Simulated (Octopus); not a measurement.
# Pt (Fm-3m) in Octopus: equation of state

How stiff is Pt in PBE, and what volume does it want? The cell is scaled to several volumes.

Program: Octopus 16.4. These are calculated values, not measurements. Logs are shortened: lines on timing, memory, paths and dates and some standing lists are left out, and cuts for length are marked.

### 1 The crystal as given

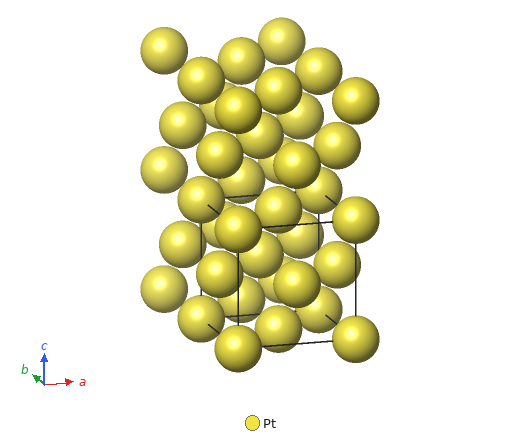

The structure, seen slightly off an axis (platinum yellow).

### 2 Equation of state, PBE, 15.08 Å³/atom

Contents of inp:

```
CalculationMode = gs
UnitsOutput = eV_Angstrom
PeriodicDimensions = 3
ExperimentalFeatures = yes
PseudopotentialSet = pseudodojo_pbe
%LatticeParameters
 1*angstrom | 1*angstrom | 1*angstrom
%
%LatticeVectors
 0 | 1.9609 | 1.9609
 1.9609 | 0 | 1.9609
 1.9609 | 1.9609 | 0
%
%ReducedCoordinates
 "Pt" | 0 | 0 | 0
%
%Spacing
 0.13205387*angstrom | 0.13205387*angstrom | 0.13205387*angstrom
%
DerivativesOrder = 8
%KPointsGrid
 12 | 12 | 12
%
KPointsUseSymmetries = yes
XCFunctional = gga_x_pbe + gga_c_pbe
SmearingFunction = fermi_dirac
Smearing = 0.05*eV
ExtraStates = 7
Eigensolver = chebyshev_filter
ConvRelDens = 3e-7
MaximumIter = 120
```

Potentials or basis: pseudodojo_pbe (PseudoDojo 0.5, PBE).

Run with:

```bash
$ OMP_NUM_THREADS=1 octopus > out.log
```

out.log:

```text
Running octopus

Version                : 16.4
Optional libraries     :

************************** Calculation Mode **************************
Input: [CalculationMode = gs]
**********************************************************************

Input: [SpinComponents = unpolarized]

******************************* Space ********************************
Octopus will run in 3 dimension(s).
Octopus will treat the system as periodic in 3 dimension(s).
**********************************************************************

Input: [AllElectronType = no]
Input: [PseudopotentialSet = pseudodojo_pbe]
Reading Coordinates from ReducedCoordinates block

****************************** Species *******************************
  Species 'Pt'
    type             : pseudopotential
    file             : 'Pt.upf'
    file format      : UPF2
    valence charge   : 18.0
    atomic number    :  78
    form on file     : kleinman-bylander
    lmax             : 3
    llocal           : -1
    projectors per l : 2
    total projectors : 8
    application form : kleinman-bylander
    orbitals         : 10
    bound orbitals   : 10

**********************************************************************

***************************** Symmetries *****************************
Space group No.  225
International: Fm-3m
Schoenflies: Oh^5
Info: The system has    48 symmorphic symmetries that can be used.
  Index                Rotation matrix                      Fractional translations
    1 :     1   0   0     0   1   0     0   0   1      0.000000    0.000000    0.000000
    2 :    -1   0   0     0  -1   0     0   0  -1      0.000000    0.000000    0.000000
    3 :     1   0  -1     1   0   0     1  -1   0      0.000000    0.000000    0.000000
    4 :    -1   0   1    -1   0   0    -1   1   0      0.000000    0.000000    0.000000
    5 :     0   1  -1     1   0  -1     0   0  -1      0.000000    0.000000    0.000000
    6 :     0  -1   1    -1   0   1     0   0   1      0.000000    0.000000    0.000000
[... 40 lines left out ...]
   47 :     0   1  -1    -1   1   0     0   1   0      0.000000    0.000000    0.000000
   48 :     0  -1   1     1  -1   0     0  -1   0      0.000000    0.000000    0.000000
Info: The system also has     0 nonsymmorphic symmetries (not used for electrons).
**********************************************************************

Input: [CurvMethod = curv_affine]
Input: [DerivativesStencil = stencil_stargeneral]

****************************** Lattice *******************************
  Lattice Vectors [A]
    0.000000    1.960900    1.960900
    1.960900    0.000000    1.960900
    1.960900    1.960900    0.000000
  Cell volume =            15.0798 [A^3]
  Reciprocal-Lattice Vectors [A^-1]
   -1.602118    1.602118    1.602118
    1.602118   -1.602118    1.602118
    1.602118    1.602118   -1.602118
  Cell angles [degree]
    alpha =   60.000
    beta  =   60.000
    gamma =   60.000
**********************************************************************

Checking if the generated full k-point grid is symmetric

    72 k-points generated from parameters :
 ---------------------------------------------------
    n =   12   12   12

    s1  =  0.00  0.00  0.00

   index |      weight  |             coordinates              |
       1 |     0.000579 |    0.000000    0.000000    0.000000  |
       2 |     0.004630 |    0.083333    0.000000    0.000000  |
[... 152 lines left out ...]
Input: [Eigensolver = chebyshev_filter]
Input: [SubspaceDiagonalization = standard]
**********************************************************************

Input: [MixField = potential] (what to mix during SCF cycles)
Input: [MixingScheme = broyden]
Info: Mixing uses    4 steps and restarts after   20 steps.
Input: [LCAOStart = lcao_states]
Input: [LCAOScaleFactor = 1.000]
Input: [LCAOMaximumOrbitalRadius = 10.58 A]

** Warning:
**   Cannot do LCAO for all states because there are not enough atomic orbitals.
**   Required: 16. Available: 10. 6 orbitals will be randomized.

Info: Unnormalized total charge =     18.002048
Info: Renormalized total charge =     18.000000
Info: Setting up Hamiltonian.
Info: Performing initial LCAO calculation with     10 orbitals.
Info: Getting Hamiltonian matrix elements.

Eigenvalues [eV]
 #st  Spin   Eigenvalue      Occupation
#k =       1, k = (  0.000000,  0.000000,  0.000000)
   1   --   -85.279725       2.000000
   2   --   -39.344379       2.000000
   3   --   -39.344287       2.000000
   4   --   -39.344287       2.000000
   5   --     1.840680       2.000000
   6   --     8.833951       2.000000
   7   --     8.833956       2.000000
   8   --     8.833956       2.000000
   9   --    11.079781       2.000000
  10   --    11.079781       2.000000
#k =       2, k = (  0.083333,  0.000000,  0.000000)
   1   --   -85.259762       2.000000
   2   --   -39.334762       2.000000
   3   --   -39.334681       2.000000
   4   --   -39.242763       2.000000
   5   --     2.112194       2.000000
   6   --     9.111225       2.000000
   7   --     9.111228       2.000000
   8   --     9.326619       2.000000
   9   --    11.436283       2.000000
  10   --    11.436285       2.000000
[... 70 further k-points ...]
Fermi energy =    24.913940 eV
Generating random wavefunctions for states       11 and above
Orthogonalizing wavefunctions.
Info: Ground-state restart information will be written to 'restart/gs'.
Info: SCF using complex wavefunctions.
Info: Starting SCF iteration.

** Warning:
**   Symmetrization discrepancy ratio (scalar) =  5.17923E-02

*********************** SCF CYCLE ITER #    1 ************************
 etot  = -3.51228458E+03 abs_ev   =  8.22E+01 rel_ev   =  2.57E-01
 ediff =        1.29E+02 abs_dens =  9.87E-01 rel_dens =  5.48E-02
Matrix vector products: 1800
Converged eigenvectors: 0

#  State  KPoint  Eigenvalue [eV]  Occupation    Error
      1       1      -85.281160    2.000000   ( 4.0E-07)
      1       2      -85.278817    2.000000   ( 3.5E-06)
      1       3      -85.278037    2.000000   ( 4.8E-06)
      1       4      -85.275121    2.000000   ( 4.5E-06)
      1       5      -85.272988    2.000000   ( 4.5E-06)
      1       6      -85.272413    2.000000   ( 5.1E-06)
      1      10      -85.269505    2.000000   ( 7.7E-06)
      1       7      -85.267934    2.000000   ( 4.5E-06)
[... 23 lines left out ...]
     16      47       43.521511    0.000000   ( 1.3E-01)
     16      69       43.812656    0.000000   ( 1.5E-01)
     16      54       44.366845    0.000000   ( 1.8E-01)
     16       1       44.938253    0.000000   ( 1.3E-01)
     16      49       44.955178    0.000000   ( 1.6E-01)
     16      63       45.147048    0.000000   ( 1.4E-01)
     16      72       45.707302    0.000000   ( 1.7E-01)
     16      71       46.938945    0.000000   ( 1.4E-01)

Density of states:

------------------------%---------------------------------------------
------------------------%---------------------------------------------
------------------------%---------------------------------------------
------------------------%---------------------------------------------
------------------------%---------------------------------------------
------------------------%------------------------%--------------------
------------------------%-----------------------%%-%------------------
%-----------------------%-----------------------%%%%------------------
%-----------------------%----------------------%%%%%------%%%%%-%-----
%-----------------------%----------------------%%%%%%%%%%%%%%%%%%%%%--
                                                   ^

Fermi energy =    12.795563 eV

**********************************************************************

** Warning:
**   Symmetrization discrepancy ratio (scalar) =  5.16785E-02

*********************** SCF CYCLE ITER #    2 ************************
 etot  = -3.54027705E+03 abs_ev   =  1.24E+01 rel_ev   =  3.72E-02
 ediff =        1.03E+00 abs_dens =  3.02E-01 rel_dens =  1.68E-02
Matrix vector products: 1800
Converged eigenvectors: 0
[... 103 lines left out ...]
*********************** SCF CYCLE ITER #   11 ************************
 etot  = -3.55357969E+03 abs_ev   =  5.58E-05 rel_ev   =  1.65E-07
 ediff =        4.66E-06 abs_dens =  1.33E-06 rel_dens =  7.41E-08
Matrix vector products: 1800
Converged eigenvectors: 0

#  State  KPoint  Eigenvalue [eV]  Occupation    Error
      1       1      -86.863516    2.000000   ( 1.1E-07)
      1       2      -86.861309    2.000000   ( 1.1E-07)
      1       3      -86.860574    2.000000   ( 1.1E-07)
      1       4      -86.857827    2.000000   ( 1.1E-07)
      1       5      -86.855817    2.000000   ( 7.6E-08)
      1       6      -86.855276    2.000000   ( 7.7E-08)
      1      10      -86.852535    2.000000   ( 7.3E-08)
      1       7      -86.851056    2.000000   ( 1.1E-07)
[... 23 lines left out ...]
     16      66       40.702304    0.000000   ( 4.0E-02)
     16       3       40.878303    0.000000   ( 3.7E-02)
     16      50       41.190038    0.000000   ( 1.4E-02)
     16      59       41.303413    0.000000   ( 5.6E-02)
     16       2       41.465995    0.000000   ( 7.6E-02)
     16      47       41.537509    0.000000   ( 4.6E-02)
     16      57       41.895983    0.000000   ( 5.2E-02)
     16       1       43.660012    0.000000   ( 6.3E-02)

Density of states:

------------------------%---------------------------------------------
------------------------%---------------------------------------------
------------------------%---------------------------------------------
------------------------%---------------------------------------------
------------------------%---------------------------------------------
------------------------%-------------------------%-------------------
------------------------%------------------------%%%%-----------------
%-----------------------%------------------------%%%%--------------%--
%-----------------------%------------------------%%%%------%%%%%-%%%--
%-----------------------%-----------------------%%%%%%%%%%%%%%%%%%%%--
                                                    ^

Fermi energy =    11.793328 eV

**********************************************************************

Info: SCF converged in   11 iterations

** Warning:
**   Some of the states are not fully converged!

Info: Number of matrix-vector products:      19800
Info: Finished writing information to 'restart/gs'.

Octopus emitted 14 warnings.
```

Run time: 3.8 min. Hardware: 1 thread of Arm Neoverse V1, shared host; peak memory 0.84 GiB.

Results:

| Property | Result |
| --- | --- |
| Free energy | -3553.5951 eV |
| Band gap on the k mesh | none (metal or under the smearing width) |

### 3 Equation of state, PBE, 14.78 Å³/atom (volume scaled by 0.98)

Changes to inp since step 2:

```diff
@@ -9,5 +9,5 @@
 %LatticeVectors
- 0 | 1.9609 | 1.9609
- 1.9609 | 0 | 1.9609
- 1.9609 | 1.9609 | 0
+ 0 | 1.9477392008 | 1.9477392008
+ 1.9477392008 | 0 | 1.9477392008
+ 1.9477392008 | 1.9477392008 | 0
 %
@@ -17,3 +17,3 @@
 %Spacing
- 0.13205387*angstrom | 0.13205387*angstrom | 0.13205387*angstrom
+ 0.13116758*angstrom | 0.13116758*angstrom | 0.13116758*angstrom
 %
```

Potentials or basis: pseudodojo_pbe (PseudoDojo 0.5, PBE).

Run with:

```bash
$ OMP_NUM_THREADS=1 octopus > out.log
```

It took 4 min on 1 thread of Arm Neoverse V1, shared host; peak memory 0.84 GiB.

Results (log left out):

```
Free energy            : -3553.5685 eV
Band gap on the k mesh : none (metal or under the smearing width)
```

### 4 Equation of state, PBE, 15.38 Å³/atom (volume scaled by 1.02)

Changes to inp since step 3:

```diff
@@ -9,5 +9,5 @@
 %LatticeVectors
- 0 | 1.9477392008 | 1.9477392008
- 1.9477392008 | 0 | 1.9477392008
- 1.9477392008 | 1.9477392008 | 0
+ 0 | 1.9738864712 | 1.9738864712
+ 1.9738864712 | 0 | 1.9738864712
+ 1.9738864712 | 1.9738864712 | 0
 %
@@ -17,3 +17,3 @@
 %Spacing
- 0.13116758*angstrom | 0.13116758*angstrom | 0.13116758*angstrom
+ 0.13292843*angstrom | 0.13292843*angstrom | 0.13292843*angstrom
 %
```

Run with:

```bash
$ OMP_NUM_THREADS=1 octopus > out.log
```

Wall time 4.2 min (1 thread of Arm Neoverse V1, shared host); peak memory 0.84 GiB.

The run converged. Its results:

| Property | Result |
| --- | --- |
| Free energy | -3553.6101 eV |
| Band gap on the k mesh | none (metal or under the smearing width) |

### 5 Equation of state, PBE, 14.48 Å³/atom (volume scaled by 0.96)

Changes to inp since step 4:

```diff
@@ -9,5 +9,5 @@
 %LatticeVectors
- 0 | 1.9738864712 | 1.9738864712
- 1.9738864712 | 0 | 1.9738864712
- 1.9738864712 | 1.9738864712 | 0
+ 0 | 1.9343981026 | 1.9343981026
+ 1.9343981026 | 0 | 1.9343981026
+ 1.9343981026 | 1.9343981026 | 0
 %
@@ -17,3 +17,3 @@
 %Spacing
- 0.13292843*angstrom | 0.13292843*angstrom | 0.13292843*angstrom
+ 0.13026914*angstrom | 0.13026914*angstrom | 0.13026914*angstrom
 %
```

Run with:

```bash
$ OMP_NUM_THREADS=1 octopus > out.log
```

Wall time 4.1 min (1 thread of Arm Neoverse V1, shared host); peak memory 0.84 GiB.

It converged, with:

| Item | Value |
| --- | --- |
| Free energy | -3553.5299 eV |
| Band gap on the k mesh | none (metal or under the smearing width) |

### 6 Equation of state, PBE, 15.68 Å³/atom (volume scaled by 1.04)

Changes to inp since step 5:

```diff
@@ -9,5 +9,5 @@
 %LatticeVectors
- 0 | 1.9343981026 | 1.9343981026
- 1.9343981026 | 0 | 1.9343981026
- 1.9343981026 | 1.9343981026 | 0
+ 0 | 1.986704275 | 1.986704275
+ 1.986704275 | 0 | 1.986704275
+ 1.986704275 | 1.986704275 | 0
 %
@@ -17,3 +17,3 @@
 %Spacing
- 0.13026914*angstrom | 0.13026914*angstrom | 0.13026914*angstrom
+ 0.13379163*angstrom | 0.13379163*angstrom | 0.13379163*angstrom
 %
```

Potentials or basis: pseudodojo_pbe (PseudoDojo 0.5, PBE).

Run with:

```bash
$ OMP_NUM_THREADS=1 octopus > out.log
```

Run time: 4.2 min. Hardware: 1 thread of Arm Neoverse V1, shared host; peak memory 0.84 GiB.

It converged, with:

```yaml
Free_energy: -3553.6150 eV
Band_gap_on_the_k_mesh: none (metal or under the smearing width)
```

(Continued in part 2 of 2.)
